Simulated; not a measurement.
## Si4SO8: geometry relaxation (part 2 of 4)

The same run, continued: Si4SO8 (slab, 13 atoms in the cell); DFT PBE, scalar-relativistic, plane waves, PAW, spin-polarised; cutoff 420 eV, 6×6×1 k-mesh, Gaussian smearing of 0.05 eV, collinear spins. The structure derives from an entry of the Crystallography Open Database. The input holds or restrains some coordinates. It belongs to a series of runs on one base structure; here: S over the place (0/6, 1/6) of the surface cell, its height relaxed.

Geometry of the input (Å; fractional positions):
```
5.0267  0.0000  0.0000
-2.5134  4.4641  0.0000
0.0000  0.0000  25.7508
O  0.2311  0.6462  0.3301
Si 0.3170  0.6340  0.3906
O  0.4524  0.4049  0.3959
O  0.5736  0.9632  0.4108
O  0.0108  0.5215  0.4256
Si 0.6462  0.2925  0.4309
O  0.5523  0.2796  0.4931
Si 0.6179  0.2739  0.5534
O  0.7192  0.0226  0.5673
O  0.8869  0.5996  0.5751
O  0.3061  0.1860  0.5868
Si 0.9522  0.9292  0.5941
S  0.9522  1.0959  0.6718
```

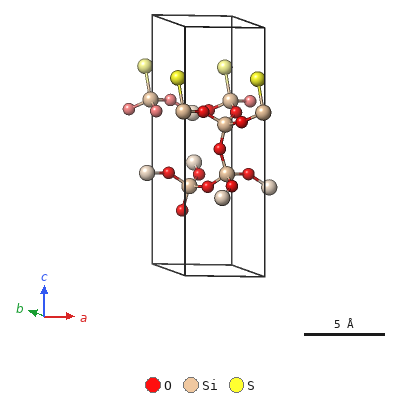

The structure as given in the input (ball-and-stick view of the cell of the calculation, with the vacuum cut short, seen slightly off an axis; neighbours outside the cell are drawn fainter). An atom can appear more than once, as a periodic image.

Log, continued:
```
SCF iter   1: F=—  HF=-8007.462862 eV  |F-HF|=—  |Δ(HF+E_count)|=         —  Δρ=4.59e-2 (↑4.58e-2 ↓4.59e-2)  dr2=6.55e1  dr2_m=1.13e-1  M=2.000 μB ∫|m|=2.043 μB  β_m=0.30  ethr=3.10e-3  p=0.000 e·Å  D=9.76e-7 V/Å  ΔV_dip=-0.00 eV  dr2_dipole=1.11e1  V_vac-E_F(+/−)=7.69/7.69 eV  ⟨swp⟩=9.1  Hψ=11218  notcnv=0  defer=48
efield: sawtooth ramp at fractional position 0.9809 (placed from the atoms, in the widest stretch of the axis that holds none; the zero of the levels goes with the place), width 0.0400; the density the first Hamiltonian is built on has a dipole p = 0.000 e·Å; the dipole correction subtracts the counter field D = 9.76e-7 V/Å, which shifts the + side's vacuum level by -0.00 eV against the − side's; the planar-averaged density in the ramp window peaks in size at 1.6e-6 e/Å³
preconditioner: auto → Resta (q_TF=auto, 1.919 Å⁻¹)  ε∞=1.7  [insulator: Δε(μ)=1.216 eV  Ē_g=13.302 eV  σ=0.050 eV  W_gap=1.00  n_scr=80 (ndim 8)  ℏωp=11.4 eV  f_vac=0.597  D(μ)=0.00/eV (n_scr^D=0)  ε∞_Penn≈1.7  vacuum switching on, ρ_ref=1.3e-2 e/Å³]
spin=Collinear: Resta preconditioning applied to the charge; magnetization (m = ρ↑ − ρ↓) channel mixes plain (no charge-response kernel on spin).
SCF iter   2: F=—  HF=-8023.513877 eV  |F-HF|=—  |Δ(HF+E_count)|=    1.61e1  Δρ=6.84e-2 (↑6.39e-2 ↓6.84e-2)  dr2=6.66e2  dr2_m=6.00e-1  M=0.623 μB ∫|m|=0.652 μB  β_m=0.30  ethr=3.10e-3  p=1.731 e·Å  D=5.42e-1 V/Å  ΔV_dip=-13.96 eV  dr2_dipole=3.99e2  V_vac-E_F(+/−)=-1.11/12.85 eV  ⟨swp⟩=10.9  Hψ=7741  notcnv=0  defer=361  κ⁻¹=1.0e0(r=1)
preconditioner: auto → LDOS  [metal: Δε(μ)=0.008 eV  Ē_g=11.978 eV  σ=0.050 eV  W_gap=0.09  n_scr=80 (ndim 8)  ℏωp=12.0 eV  f_vac=0.607  D(μ)=5.71/eV (n_scr^D=10)]
spin=Collinear: LDOS preconditioning applied to the charge; magnetization (m = ρ↑ − ρ↓) channel mixes plain (no charge-response kernel on spin).
SCF iter   3: F=—  HF=-7995.849093 eV  |F-HF|=—  |Δ(HF+E_count)|=    2.77e1  Δρ=2.05e-2 (↑1.90e-2 ↓2.05e-2)  dr2=2.80e1  dr2_m=1.47e-1  M=2.000 μB ∫|m|=2.020 μB  β_m=1.00  ethr=3.10e-3  p=0.020 e·Å  D=6.17e-3 V/Å  ΔV_dip=-0.16 eV  dr2_dipole=1.03e1  V_vac-E_F(+/−)=7.79/7.95 eV  ⟨swp⟩=6.6  Hψ=5025  notcnv=0  defer=336  κ⁻¹=3.3e-3(r=2)
SCF iter   4: F=—  HF=-7992.892654 eV  |F-HF|=—  |Δ(HF+E_count)|=    2.96e0  Δρ=1.23e-2 (↑1.21e-2 ↓1.23e-2)  dr2=1.85e1  dr2_m=5.62e-3  M=2.000 μB ∫|m|=2.049 μB  β_m=1.00  ethr=3.10e-3  p=0.095 e·Å  D=2.98e-2 V/Å  ΔV_dip=-0.77 eV  dr2_dipole=8.90e0  V_vac-E_F(+/−)=8.43/9.20 eV  ⟨swp⟩=5.0  Hψ=4374  notcnv=0  defer=365  κ⁻¹=1.8e-4(r=3)
SCF iter   5: F=—  HF=-7994.712808 eV  |F-HF|=—  |Δ(HF+E_count)|=    1.82e0  Δρ=2.76e-2 (↑1.78e-2 ↓2.76e-2)  dr2=4.00e1  dr2_m=6.98e-1  M=0.020 μB ∫|m|=0.342 μB  β_m=0.30  ethr=3.10e-3  p=0.276 e·Å  D=8.66e-2 V/Å  ΔV_dip=-2.23 eV  dr2_dipole=1.47e1  V_vac-E_F(+/−)=6.98/9.22 eV  ⟨swp⟩=5.1  Hψ=3036  notcnv=0  defer=322  κ⁻¹=1.5e-4(r=4)
SCF iter   6: F=—  HF=-7994.797345 eV  |F-HF|=—  |Δ(HF+E_count)|=   8.45e-2  Δρ=2.49e-2 (↑1.55e-2 ↓2.49e-2)  dr2=3.83e1  dr2_m=3.32e-1  M=0.142 μB ∫|m|=0.366 μB  β_m=0.30  ethr=3.10e-3  p=0.266 e·Å  D=8.34e-2 V/Å  ΔV_dip=-2.15 eV  dr2_dipole=1.44e1  V_vac-E_F(+/−)=7.10/9.25 eV  ⟨swp⟩=3.6  Hψ=2814  notcnv=0  defer=273  κ⁻¹=1.0e-5(r=5)
SCF iter   7: F=—  HF=-7994.226062 eV  |F-HF|=—  |Δ(HF+E_count)|=   5.71e-1  Δρ=2.81e-2 (↑1.28e-2 ↓2.81e-2)  dr2=3.65e1  dr2_m=4.29e-1  M=0.683 μB ∫|m|=0.843 μB  β_m=0.30  ethr=3.10e-3  p=0.241 e·Å  D=7.54e-2 V/Å  ΔV_dip=-1.94 eV  dr2_dipole=1.39e1  V_vac-E_F(+/−)=7.33/9.27 eV  ⟨swp⟩=2.5  Hψ=1960  notcnv=0  defer=272  κ⁻¹=3.9e-6(r=6)
SCF iter   8: F=—  HF=-7992.370039 eV  |F-HF|=—  |Δ(HF+E_count)|=    1.86e0  Δρ=9.46e-3 (↑7.63e-3 ↓9.46e-3)  dr2=2.94e0  dr2_m=2.37e-1  M=2.000 μB ∫|m|=2.016 μB  β_m=1.00  ethr=3.10e-3  p=0.147 e·Å  D=4.59e-2 V/Å  ΔV_dip=-1.18 eV  dr2_dipole=1.46e0  V_vac-E_F(+/−)=7.96/9.15 eV  ⟨swp⟩=4.7  Hψ=3310  notcnv=0  defer=290  κ⁻¹=2.5e-6(r=7)
SCF iter   9: F=—  HF=-7992.695990 eV  |F-HF|=—  |Δ(HF+E_count)|=   3.26e-1  Δρ=1.95e-2 (↑4.46e-3 ↓1.95e-2)  dr2=5.29e0  dr2_m=5.84e-1  M=2.000 μB ∫|m|=2.101 μB  β_m=0.30  ethr=3.10e-3  p=0.216 e·Å  D=6.75e-2 V/Å  ΔV_dip=-1.74 eV  dr2_dipole=1.78e0  V_vac-E_F(+/−)=7.31/9.05 eV  ⟨swp⟩=3.6  Hψ=2699  notcnv=0  defer=282  κ⁻¹=1.3e-6(r=8)
SCF iter  10: F=—  HF=-7993.360410 eV  |F-HF|=—  |Δ(HF+E_count)|=   6.64e-1  Δρ=3.31e-2 (↑4.22e-3 ↓3.31e-2)  dr2=3.33e1  dr2_m=1.48e0  M=2.000 μB ∫|m|=2.201 μB  β_m=0.30  ethr=3.10e-3  p=0.227 e·Å  D=7.11e-2 V/Å  ΔV_dip=-1.83 eV  dr2_dipole=1.36e1  V_vac-E_F(+/−)=7.27/9.11 eV  ⟨swp⟩=2.5  Hψ=2202  notcnv=0  defer=271  κ⁻¹=4.2e-6(r=8)
SCF iter  11: F=—  HF=-7992.704407 eV  |F-HF|=—  |Δ(HF+E_count)|=   6.56e-1  Δρ=1.39e-2 (↑4.58e-3 ↓1.39e-2)  dr2=8.59e-1  dr2_m=1.73e-1  M=2.000 μB ∫|m|=2.088 μB  β_m=1.00  ethr=3.10e-3  p=0.153 e·Å  D=4.79e-2 V/Å  ΔV_dip=-1.23 eV  dr2_dipole=3.65e-2  V_vac-E_F(+/−)=7.23/8.46 eV  ⟨swp⟩=4.4  Hψ=3123  notcnv=0  defer=301  κ⁻¹=1.4e-5(r=8)
SCF iter  12: F=—  HF=-7993.094374 eV  |F-HF|=—  |Δ(HF+E_count)|=   3.90e-1  Δρ=2.20e-2 (↑8.88e-3 ↓2.20e-2)  dr2=1.79e1  dr2_m=9.23e-1  M=2.000 μB ∫|m|=2.187 μB  β_m=1.00  ethr=1.23e-3  p=0.088 e·Å  D=2.75e-2 V/Å  ΔV_dip=-0.71 eV  dr2_dipole=8.26e0  V_vac-E_F(+/−)=7.38/8.09 eV  ⟨swp⟩=4.3  Hψ=3905  notcnv=0  defer=307  κ⁻¹=8.7e-6(r=8)
SCF iter  13: F=—  HF=-7993.335754 eV  |F-HF|=—  |Δ(HF+E_count)|=   2.41e-1  Δρ=1.29e-2 (↑9.89e-3 ↓1.29e-2)  dr2=2.00e1  dr2_m=2.71e-2  M=2.000 μB ∫|m|=2.135 μB  β_m=1.00  ethr=1.23e-3  p=0.165 e·Å  D=5.18e-2 V/Å  ΔV_dip=-1.33 eV  dr2_dipole=9.21e0  V_vac-E_F(+/−)=7.12/8.45 eV  ⟨swp⟩=4.2  Hψ=3777  notcnv=0  defer=290  κ⁻¹=1.4e-5(r=8)
SCF iter  14: F=—  HF=-7992.451759 eV  |F-HF|=—  |Δ(HF+E_count)|=   8.84e-1  Δρ=1.12e-2 (↑1.07e-2 ↓1.12e-2)  dr2=1.80e1  dr2_m=8.44e-4  M=2.000 μB ∫|m|=2.103 μB  β_m=1.20  ethr=1.23e-3  p=0.297 e·Å  D=9.30e-2 V/Å  ΔV_dip=-2.39 eV  dr2_dipole=8.29e0  V_vac-E_F(+/−)=6.55/8.94 eV  ⟨swp⟩=4.9  Hψ=3093  notcnv=0  defer=319
Mixer restart at iter 14: flushing history
spin-set hold released at iteration 14 (site moments contracting): the magnetisation degrees of freedom join the quasi-Newton model from the next iteration; the mixer history was flushed
SCF iter  15: F=—  HF=-7992.147583 eV  |F-HF|=—  |Δ(HF+E_count)|=   3.04e-1  Δρ=1.73e-2 (↑1.06e-2 ↓1.73e-2)  dr2=5.03e-1  dr2_m=8.84e-1  M=2.000 μB ∫|m|=2.107 μB  β_m=0.13  ethr=1.23e-3  p=0.377 e·Å  D=1.18e-1 V/Å  ΔV_dip=-3.04 eV  dr2_dipole=6.24e-2  V_vac-E_F(+/−)=6.15/9.19 eV  ⟨swp⟩=3.5  Hψ=2226  notcnv=0  defer=306
density mixer auto → msr1: a metal under ldos (density of states about μ 0.87 of a free-electron gas's, 80 screened modes)
SCF iter  16: F=—  HF=-7992.294239 eV  |F-HF|=—  |Δ(HF+E_count)|=   1.47e-1  Δρ=2.19e-2 (↑9.24e-3 ↓2.19e-2)  dr2=4.45e0  dr2_m=1.23e0  M=2.000 μB ∫|m|=2.146 μB  β_m=0.06  ethr=7.19e-4  p=0.379 e·Å  D=1.19e-1 V/Å  ΔV_dip=-3.06 eV  dr2_dipole=1.85e0  V_vac-E_F(+/−)=6.11/9.17 eV  ⟨swp⟩=2.6  Hψ=2335  notcnv=0  defer=266  recentre
SCF iter  17: F=—  HF=-7992.210621 eV  |F-HF|=—  |Δ(HF+E_count)|=   8.36e-2  Δρ=1.66e-2 (↑9.81e-3 ↓1.66e-2)  dr2=4.42e-1  dr2_m=7.64e-1  M=2.000 μB ∫|m|=2.102 μB  β_m=0.05  ethr=7.19e-4  p=0.364 e·Å  D=1.14e-1 V/Å  ΔV_dip=-2.94 eV  dr2_dipole=1.66e-2  V_vac-E_F(+/−)=6.19/9.13 eV  ⟨swp⟩=1.1  Hψ=1760  notcnv=0  defer=263
SCF iter  18: F=—  HF=-7992.316550 eV  |F-HF|=—  |Δ(HF+E_count)|=   1.06e-1  Δρ=1.60e-2 (↑8.78e-3 ↓1.60e-2)  dr2=4.62e-1  dr2_m=6.49e-1  M=2.000 μB ∫|m|=2.103 μB  β_m=0.03  ethr=6.32e-4  p=0.344 e·Å  D=1.08e-1 V/Å  ΔV_dip=-2.77 eV  dr2_dipole=8.86e-3  V_vac-E_F(+/−)=6.29/9.06 eV  ⟨swp⟩=2.8  Hψ=2079  notcnv=0  defer=259
SCF iter  19: F=—  HF=-7992.533831 eV  |F-HF|=—  |Δ(HF+E_count)|=   2.17e-1  Δρ=1.45e-2 (↑5.89e-3 ↓1.45e-2)  dr2=5.79e-1  dr2_m=4.15e-1  M=2.000 μB ∫|m|=2.107 μB  β_m=0.63  ethr=6.32e-4  p=0.289 e·Å  D=9.04e-2 V/Å  ΔV_dip=-2.33 eV  dr2_dipole=4.14e-2  V_vac-E_F(+/−)=6.50/8.83 eV  ⟨swp⟩=4.2  Hψ=2744  notcnv=0  defer=262
SCF iter  20: F=—  HF=-7992.722899 eV  |F-HF|=—  |Δ(HF+E_count)|=   1.89e-1  Δρ=5.60e-3 (↑1.08e-3 ↓5.60e-3)  dr2=3.54e-1  dr2_m=3.32e-2  M=2.000 μB ∫|m|=2.119 μB  β_m=0.72  ethr=6.32e-4  p=0.213 e·Å  D=6.68e-2 V/Å  ΔV_dip=-1.72 eV  dr2_dipole=1.01e-1  V_vac-E_F(+/−)=6.69/8.41 eV  ⟨swp⟩=4.9  Hψ=3838  notcnv=0  defer=278
SCF iter  21: F=-7992.294276 eV  HF=-7992.771887 eV  |F-HF|=4.78e-1  |Δ(HF+E_count)|=   4.90e-2  Δρ=5.42e-3 (↑1.98e-3 ↓5.42e-3)  dr2=4.05e-1  dr2_m=5.45e-2  M=2.000 μB ∫|m|=2.121 μB  β_m=0.77  ethr=5.06e-4  p=0.301 e·Å  D=9.43e-2 V/Å  ΔV_dip=-2.43 eV  dr2_dipole=1.51e-1  V_vac-E_F(+/−)=6.37/8.80 eV  ⟨swp⟩=4.5  Hψ=2985  notcnv=0  defer=282
SCF iter  22: F=-7992.376263 eV  HF=-7992.767274 eV  |F-HF|=3.91e-1  |Δ(HF+E_count)|=   4.61e-3  Δρ=3.51e-3 (↑6.67e-4 ↓3.51e-3)  dr2=3.03e-1  dr2_m=1.35e-2  M=2.000 μB ∫|m|=2.150 μB  β_m=0.71  ethr=5.06e-4  p=0.266 e·Å  D=8.34e-2 V/Å  ΔV_dip=-2.15 eV  dr2_dipole=1.26e-1  V_vac-E_F(+/−)=6.40/8.55 eV  ⟨swp⟩=3.7  Hψ=3529  notcnv=0  defer=293
SCF iter  23: F=-7992.382503 eV  HF=-7992.741018 eV  |F-HF|=3.59e-1  |Δ(HF+E_count)|=   2.63e-2  Δρ=4.94e-3 (↑6.24e-4 ↓4.94e-3)  dr2=3.17e-1  dr2_m=3.02e-2  M=2.000 μB ∫|m|=2.164 μB  β_m=0.79  ethr=4.33e-4  p=0.254 e·Å  D=7.95e-2 V/Å  ΔV_dip=-2.05 eV  dr2_dipole=1.18e-1  V_vac-E_F(+/−)=6.36/8.41 eV  ⟨swp⟩=2.9  Hψ=2413  notcnv=0  defer=306
SCF iter  24: F=-7992.423329 eV  HF=-7992.730351 eV  |F-HF|=3.07e-1  |Δ(HF+E_count)|=   1.07e-2  Δρ=3.62e-3 (↑5.39e-4 ↓3.62e-3)  dr2=2.49e-1  dr2_m=1.69e-2  M=2.000 μB ∫|m|=2.156 μB  β_m=0.89  ethr=4.33e-4  p=0.229 e·Å  D=7.17e-2 V/Å  ΔV_dip=-1.85 eV  dr2_dipole=9.98e-2  V_vac-E_F(+/−)=6.43/8.28 eV  ⟨swp⟩=3.1  Hψ=2010  notcnv=0  defer=317
SCF iter  25: F=-7981.662161 eV  HF=-7992.775999 eV  |F-HF|=1.11e1  |Δ(HF+E_count)|=   4.56e-2  Δρ=1.82e-2 (↑9.85e-4 ↓1.82e-2)  dr2=8.31e0  dr2_m=4.49e-1  M=2.000 μB ∫|m|=2.134 μB  β_m=0.50  ethr=3.56e-4  p=0.174 e·Å  D=5.43e-2 V/Å  ΔV_dip=-1.40 eV  dr2_dipole=3.62e0  V_vac-E_F(+/−)=6.72/8.12 eV  ⟨swp⟩=4.2  Hψ=3215  notcnv=0  defer=309  recentre
SCF iter  26: F=-7992.456386 eV  HF=-7992.735861 eV  |F-HF|=2.79e-1  |Δ(HF+E_count)|=   4.01e-2  Δρ=2.41e-3 (↑5.98e-4 ↓2.41e-3)  dr2=2.04e-1  dr2_m=7.87e-3  M=2.000 μB ∫|m|=2.140 μB  β_m=0.63  ethr=3.56e-4  p=0.223 e·Å  D=6.98e-2 V/Å  ΔV_dip=-1.80 eV  dr2_dipole=8.98e-2  V_vac-E_F(+/−)=6.51/8.31 eV  ⟨swp⟩=4.5  Hψ=2304  notcnv=0  defer=290
SCF iter  27: F=-7992.652799 eV  HF=-7992.730500 eV  |F-HF|=7.77e-2  |Δ(HF+E_count)|=   5.36e-3  Δρ=1.46e-3 (↑1.04e-4 ↓1.46e-3)  dr2=5.78e-2  dr2_m=2.84e-3  M=2.000 μB ∫|m|=2.113 μB  β_m=0.77  ethr=2.92e-4  p=0.217 e·Å  D=6.79e-2 V/Å  ΔV_dip=-1.75 eV  dr2_dipole=2.54e-2  V_vac-E_F(+/−)=6.57/8.32 eV  ⟨swp⟩=3.0  Hψ=2750  notcnv=0  defer=277
SCF iter  28: F=-7992.729796 eV  HF=-7992.729841 eV  |F-HF|=4.46e-5  |Δ(HF+E_count)|=   6.60e-4  Δρ=2.80e-4 (↑9.73e-5 ↓2.80e-4)  dr2=2.50e-4  dr2_m=1.21e-4  M=2.000 μB ∫|m|=2.104 μB  β_m=0.88  ethr=8.25e-5  p=0.212 e·Å  D=6.65e-2 V/Å  ΔV_dip=-1.71 eV  dr2_dipole=1.07e-5  V_vac-E_F(+/−)=6.59/8.30 eV  ⟨swp⟩=2.1  Hψ=1816  notcnv=0  defer=275
SCF iter  29: F=-7992.728258 eV  HF=-7992.730057 eV  |F-HF|=1.80e-3  |Δ(HF+E_count)|=   2.16e-4  Δρ=3.48e-4 (↑9.20e-5 ↓3.48e-4)  dr2=1.54e-3  dr2_m=1.78e-4  M=2.000 μB ∫|m|=2.105 μB  β_m=0.62  ethr=3.57e-7  p=0.214 e·Å  D=6.69e-2 V/Å  ΔV_dip=-1.72 eV  dr2_dipole=5.77e-4  V_vac-E_F(+/−)=6.58/8.30 eV  ⟨swp⟩=2.5  Hψ=3516  notcnv=0  defer=274
SCF iter  30: F=-7992.717980 eV  HF=-7992.730640 eV  |F-HF|=1.27e-2  |Δ(HF+E_count)|=   5.83e-4  Δρ=6.48e-4 (↑1.56e-4 ↓6.48e-4)  dr2=9.77e-3  dr2_m=5.29e-4  M=2.000 μB ∫|m|=2.103 μB  β_m=0.61  ethr=3.57e-7  p=0.211 e·Å  D=6.62e-2 V/Å  ΔV_dip=-1.71 eV  dr2_dipole=4.04e-3  V_vac-E_F(+/−)=6.59/8.29 eV  ⟨swp⟩=3.1  Hψ=3917  notcnv=0  defer=274  recentre
SCF iter  31: F=-7992.730273 eV  HF=-7992.730661 eV  |F-HF|=3.89e-4  |Δ(HF+E_count)|=   2.07e-5  Δρ=2.42e-4 (↑1.50e-4 ↓2.42e-4)  dr2=5.47e-4  dr2_m=5.38e-5  M=2.000 μB ∫|m|=2.105 μB  β_m=0.64  ethr=3.57e-7  p=0.213 e·Å  D=6.67e-2 V/Å  ΔV_dip=-1.72 eV  dr2_dipole=5.72e-5  V_vac-E_F(+/−)=6.58/8.30 eV  ⟨swp⟩=2.4  Hψ=3731  notcnv=0  defer=273
SCF iter  32: F=-7992.710147 eV  HF=-7992.731064 eV  |F-HF|=2.09e-2  |Δ(HF+E_count)|=   4.03e-4  Δρ=6.71e-4 (↑6.71e-5 ↓6.71e-4)  dr2=1.53e-2  dr2_m=6.62e-4  M=2.000 μB ∫|m|=2.109 μB  β_m=0.64  ethr=3.57e-7  p=0.214 e·Å  D=6.69e-2 V/Å  ΔV_dip=-1.72 eV  dr2_dipole=6.78e-3  V_vac-E_F(+/−)=6.57/8.30 eV  ⟨swp⟩=3.5  Hψ=3966  notcnv=0  defer=273  recentre
SCF iter  33: F=-7992.730656 eV  HF=-7992.730863 eV  |F-HF|=2.08e-4  |Δ(HF+E_count)|=   2.00e-4  Δρ=3.18e-4 (↑8.16e-5 ↓3.18e-4)  dr2=4.43e-4  dr2_m=1.53e-4  M=2.000 μB ∫|m|=2.106 μB  β_m=0.82  ethr=3.57e-7  p=0.212 e·Å  D=6.63e-2 V/Å  ΔV_dip=-1.71 eV  dr2_dipole=1.07e-4  V_vac-E_F(+/−)=6.58/8.29 eV  ⟨swp⟩=2.5  Hψ=3022  notcnv=0  defer=272
SCF iter  34: F=-7992.693856 eV  HF=-7992.731303 eV  |F-HF|=3.74e-2  |Δ(HF+E_count)|=   4.40e-4  Δρ=1.03e-3 (↑1.00e-4 ↓1.03e-3)  dr2=2.81e-2  dr2_m=1.32e-3  M=2.000 μB ∫|m|=2.102 μB  β_m=0.82  ethr=3.57e-7  p=0.211 e·Å  D=6.62e-2 V/Å  ΔV_dip=-1.71 eV  dr2_dipole=1.20e-2  V_vac-E_F(+/−)=6.59/8.30 eV  ⟨swp⟩=2.5  Hψ=3323  notcnv=0  defer=272  recentre
SCF iter  35: F=-7992.711124 eV  HF=-7992.731142 eV  |F-HF|=2.00e-2  |Δ(HF+E_count)|=   1.61e-4  Δρ=7.96e-4 (↑9.46e-5 ↓7.96e-4)  dr2=1.53e-2  dr2_m=7.33e-4  M=2.000 μB ∫|m|=2.103 μB  β_m=0.82  ethr=3.57e-7  p=0.212 e·Å  D=6.63e-2 V/Å  ΔV_dip=-1.71 eV  dr2_dipole=6.40e-3  V_vac-E_F(+/−)=6.59/8.30 eV  ⟨swp⟩=2.5  Hψ=3157  notcnv=0  defer=272  recentre
SCF iter  36: F=-7992.707349 eV  HF=-7992.731162 eV  |F-HF|=2.38e-2  |Δ(HF+E_count)|=   1.93e-5  Δρ=8.36e-4 (↑7.72e-5 ↓8.36e-4)  dr2=1.79e-2  dr2_m=8.65e-4  M=2.000 μB ∫|m|=2.102 μB  β_m=0.82  ethr=3.57e-7  p=0.212 e·Å  D=6.63e-2 V/Å  ΔV_dip=-1.71 eV  dr2_dipole=7.62e-3  V_vac-E_F(+/−)=6.59/8.30 eV  ⟨swp⟩=2.5  Hψ=2974  notcnv=0  defer=272  recentre
SCF iter  37: F=-7992.687943 eV  HF=-7992.731306 eV  |F-HF|=4.34e-2  |Δ(HF+E_count)|=   1.45e-4  Δρ=1.14e-3 (↑7.36e-5 ↓1.14e-3)  dr2=3.27e-2  dr2_m=1.59e-3  M=2.000 μB ∫|m|=2.102 μB  β_m=0.29  ethr=3.57e-7  p=0.211 e·Å  D=6.61e-2 V/Å  ΔV_dip=-1.70 eV  dr2_dipole=1.39e-2  V_vac-E_F(+/−)=6.59/8.30 eV  ⟨swp⟩=2.5  Hψ=3068  notcnv=0  defer=272  recentre
SCF iter  38: F=-7992.729247 eV  HF=-7992.730949 eV  |F-HF|=1.70e-3  |Δ(HF+E_count)|=   3.57e-4  Δρ=3.99e-4 (↑7.20e-5 ↓3.99e-4)  dr2=1.65e-3  dr2_m=1.85e-4  M=2.000 μB ∫|m|=2.104 μB  β_m=0.12  ethr=3.57e-7  p=0.212 e·Å  D=6.64e-2 V/Å  ΔV_dip=-1.71 eV  dr2_dipole=5.71e-4  V_vac-E_F(+/−)=6.59/8.30 eV  ⟨swp⟩=2.0  Hψ=2819  notcnv=0  defer=272  recentre
SCF iter  39: F=-7992.730965 eV  HF=-7992.730905 eV  |F-HF|=5.95e-5  |Δ(HF+E_count)|=   4.39e-5  Δρ=3.27e-4 (↑8.39e-5 ↓3.27e-4)  dr2=2.95e-4  dr2_m=1.46e-4  M=2.000 μB ∫|m|=2.105 μB  β_m=0.31  ethr=3.57e-7  p=0.212 e·Å  D=6.63e-2 V/Å  ΔV_dip=-1.71 eV  dr2_dipole=1.13e-5  V_vac-E_F(+/−)=6.58/8.29 eV  ⟨swp⟩=2.0  Hψ=2312  notcnv=0  defer=272
```

The PBE relaxation behind this (13 atoms in its input) took 6.6 min of wall time on 2 threads of Arm Neoverse V2, with a peak memory of 1.3 GiB. Command: `dft run input.yaml --threads 2 --pin off --max-ram 5120MiB --backend cpu --events-out ev --progress --plain --runs-dir out`. The host was shared with other jobs. The program was a development build.
